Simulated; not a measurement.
## Mending a single-point calculation on MoS₂

System: MoS₂ (P6₃/mmc, 6 atoms in the cell).
Method of run A: DFT, PBE, plane waves, PAW, no spin polarisation.

The structure derives from an entry of the Crystallography Open Database. The run did not end well. Text and figures count atoms from 1; the logs count them from 0 in places.

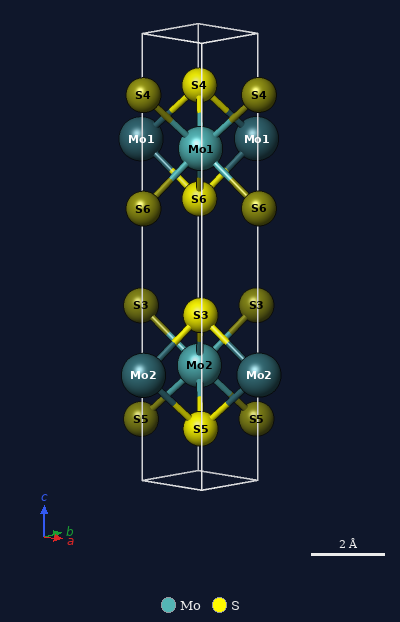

Fig. 1: The structure as given in the input (ball-and-stick view of the cell of the calculation, seen at an oblique angle; neighbours outside the cell are drawn fainter; atoms are numbered from 1 in the order of the input). An atom can appear more than once, as a periodic image. Near neighbours in the periodic cell (some may lie outside the picture): Mo has 6 S at 2.41 Å; S has 3 Mo at 2.41 Å.

## The input, run A
```yaml
crystal:
  lattice:
    - [3.169, 0.0, 0.0]
    - [-1.5845, 2.7444345046, 0.0]
    - [0.0, 0.0, 12.324]
  atoms:
    - { symbol: Mo, position: [0.6666666667, 0.3333333333, 0.75] }
    - { symbol: Mo, position: [0.3333333333, 0.6666666667, 0.25] }
    - { symbol: S, position: [0.6666666667, 0.3333333333, 0.377] }
    - { symbol: S, position: [0.3333333333, 0.6666666667, 0.877] }
    - { symbol: S, position: [0.6666666667, 0.3333333333, 0.123] }
    - { symbol: S, position: [0.3333333333, 0.6666666667, 0.623] }
hamiltonian:
  xc: pbe
  pseudopotentials: { kind: paw }
kpoints:
  mp_grid: { grid: [10, 10, 3] }
scf:
  occupations: { method: fermi_dirac, width: 0.05 }
  max_iter: 1
output:
  forces: true
  stress: true
  eigenvalues: true
```

Command:
```bash
dft run input.yaml --threads 2 --pin off --max-ram 5632MiB --backend cpu --events-out ev --progress --plain --runs-dir out
```

Hardware: 2 threads of Intel Xeon @ 2.50GHz (Skylake/Cascade Lake), 16 GiB of memory available, shared host.

## Output, shortened to warnings, some set-up lines, iterations and results (run A)
```
Error: did not converge after 1 iterations: dr2 = 7.32e-3 (threshold 1.00e-7), under the density mixer `msr1`, which `scf.mixing.algorithm: auto` chose by the deck's other keys (type `scf.mixing.algorithm: msr1` to keep it); raise `scf.max_iter`, which need not help a stalled SCF, or adjust the mixing (`scf.mixing`) or, under a smearing, its width (`scf.occupations.width`, in either direction: …
Basis set: ecut = 420 eV, 2081 PW (Γ), exchange–correlation on 48×48×180 points (8 copies of the dense FFT grid, shifted against one another)
Symmetry: 24 space group operations
k-points: 28 of 300
Initial density: superposition of atomic densities (neutral atoms: chi_scale 0, normalization atom), corrected by the library's trained network
[...]
SCF iter   1: F=—  HF=-13525.529287 eV  |F-HF|=—  |Δ(HF+E_count)|=         —  Δρ=5.51e-3  dr2=7.32e-3  ethr=1.77e-3  ⟨swp⟩=4.9  Hψ=8935  notcnv=0
preconditioner: auto → Resta (q_TF=auto, 2.418 Å⁻¹)  ε∞=8.7  [insulator: Δε(μ)=0.930 eV  Ē_g=7.751 eV  σ=0.050 eV  W_gap=1.00  n_scr=26 (ndim 8)  ℏωp=21.5 eV  f_vac=0.016  D(μ)=0.00/eV (n_scr^D=0)  ε∞_Penn≈8.7]
[...]
```

**Diagnose this run and give a change of the input that cures it.**

This input holds a deliberate fault: too few SCF iterations. The cap is below what the field needs. The run did not converge: “did not converge after 1 iterations: dr2 = 7.32e-3 (threshold 1.00e-7), under the density mixer `msr1`, which `scf.mixing.algorithm: auto` chose by the deck's other keys (type `scf.mixing.algorithm: msr1` to keep it) …” Its last values are not results.

A run of the same system that converges differs from this input as follows (lines with − go, lines with + come):
```diff
-  max_iter: 1
```

## Output, shortened to warnings, some set-up lines, iterations and results (run B)
```
Basis set: ecut = 420 eV, 2081 PW (Γ), exchange–correlation on 48×48×180 points (8 copies of the dense FFT grid, shifted against one another)
Symmetry: 24 space group operations
k-points: 28 of 300
Initial density: superposition of atomic densities (neutral atoms: chi_scale 0, normalization atom), corrected by the library's trained network
[...]
SCF iter   1: F=—  HF=-13525.527963 eV  |F-HF|=—  |Δ(HF+E_count)|=         —  Δρ=5.48e-3  dr2=7.53e-3  ethr=1.77e-3  ⟨swp⟩=6.5  Hψ=3858  notcnv=0
SCF iter   2: F=—  HF=-13525.536437 eV  |F-HF|=—  |Δ(HF+E_count)|=   8.47e-3  Δρ=3.13e-3  dr2=2.37e-3  ethr=1.45e-5  ⟨swp⟩=2.0  Hψ=1623  notcnv=0
SCF iter   3: F=—  HF=-13525.541197 eV  |F-HF|=—  |Δ(HF+E_count)|=   4.76e-3  Δρ=5.24e-4  dr2=6.92e-4  ethr=4.56e-6  ⟨swp⟩=2.0  Hψ=1351  notcnv=0
SCF iter   4: F=—  HF=-13525.541128 eV  |F-HF|=—  |Δ(HF+E_count)|=   6.89e-5  Δρ=1.15e-4  dr2=1.03e-5  ethr=1.33e-6  ⟨swp⟩=2.2  Hψ=1142  notcnv=0
SCF iter   5: F=—  HF=-13525.541268 eV  |F-HF|=—  |Δ(HF+E_count)|=   1.40e-4  Δρ=4.33e-5  dr2=1.58e-6  ethr=1.99e-8  ⟨swp⟩=2.0  Hψ=1248  notcnv=0
SCF iter   6: F=-13525.541270 eV  HF=-13525.541270 eV  |F-HF|=1.54e-8  |Δ(HF+E_count)|=   1.58e-6  Δρ=8.34e-6  dr2=9.38e-8  ethr=1.92e-10  ⟨swp⟩=3.7  Hψ=3877  notcnv=0
SCF 1 converged in 6 iterations: F = -13525.541270 eV  dr2 = 9.38e-8
SCF converged after 6 iterations
Free energy (F): -13525.541270 eV
Harris-Foulkes:  -13525.541270 eV  (|F-HF|=1.54e-8)
Internal energy: -13525.541267 eV  (E = F + TS)
E sigma→0 (E₀):  -13525.541268 eV
Entropy (-TS):   -0.000002 eV (-0.000 meV/atom)
Fermi energy:    11.308842 eV
--- Per-component energies (eV) ---
  E_band       = -312.454168
  E_kinetic    = 1312.076306
  E_local      = -3923.160392  (includes V_loc(G=0)·N_el)
  E_nonlocal   = 398.372825
  E_hartree    = 1508.573643
  E_xc         = -757.134714
  E_vxc        = -810.201629  (∫ρ·V_xc dr)
  E_paw        = -8803.052572  (= ΣΔE_a)
  E_vpaw       = -306.676777  (= ΣTr[D̂ρ^β])
  E_aug_tail   = 0.000083  (compensation charges beyond the density's cutoff)
  E_ewald      = -3261.216446
  E_smearing   = -0.000002  (= −TS)
  E_closure    = 0.000000  (closes the sum)
  Σ components = -13525.541270   (vs F -13525.541270, Δ=0.00e0)
--- Forces (eV/Å), atoms counted from 1 ---
  atom   1  Mo     0.00000000     0.00000000     0.00000000
  atom   2  Mo    -0.00000000    -0.00000000     0.00000000
  atom   3  S     -0.00000000    -0.00000000    -0.06548194
  atom   4  S     -0.00000000     0.00000000    -0.06548194
  atom   5  S      0.00000000    -0.00000000     0.06548194
  atom   6  S      0.00000000     0.00000000     0.06548194
  max |Σ_I F_I| component: 6.94e-18 eV/Å
--- Stress (GPa, compression-positive) ---
        1.850687       0.000000       0.000000
       -0.000000       1.850687      -0.000000
       -0.000000      -0.000000       2.263242
  P = ⅓ Tr σ = 1.9882 GPa (19.882 kbar)
```

## The two runs side by side

```csv
quantity,run A,run B
outcome,not converged,converged
free energy per atom (eV),–,−2254.2569
gap on the mesh (eV),–,0.93
pressure (GPa),–,1.99
volume per atom (Å³),–,17.86
largest force (eV/Å),–,0.065
SCF iterations,–,6
irreducible k-points,–,28
plane waves at Γ,–,2081
wall time (shared host),1.2 s,2.4 s
```
